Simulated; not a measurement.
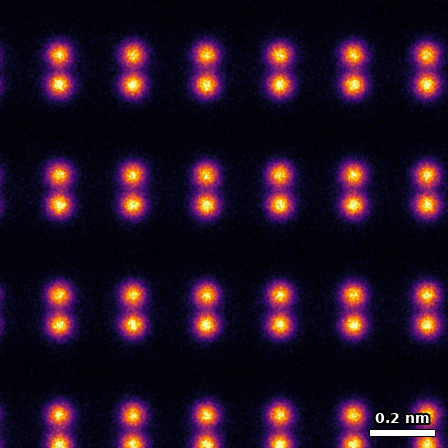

Z-contrast image of InSb (F-43m, No. 216) along [211]. Simulation: incoherent imaging, intensity Z^1.7 per atom, probe width 0.57 Å, thin sample. The probe carries 25 % of its weight in a tail 2.5 times as wide. Shot noise was added. Structure used: a calculation's input that goes back to an entry of the Crystallography Open Database (an earlier step may have relaxed or displaced it).

Q: What can be read from this image?

A: The projected structure repeats with a cell of 2.30 × 3.75 Å, 90°; columns of different content but nearly equal brightness can make the image look more symmetric. The brightest columns (by a small margin) hold 1 Sb per repeat; in falling brightness follow 1 In (about 95 %). Brightness is counted from the darkest point of the image. The closest visible columns (In and Sb) are 0.94 Å apart in projection. Along the beam the structure repeats every 7.96 Å.

| column | atoms along the beam per repeat | peak brightness |
| --- | --- | --- |
| Sb | 1 Sb | 100 % |
| In | 1 In | 95 % |

Cost: the PBEsol single point behind this (2 atoms in its input) needed 1.9 s on 4 threads (processor not recorded). The program was a development build.
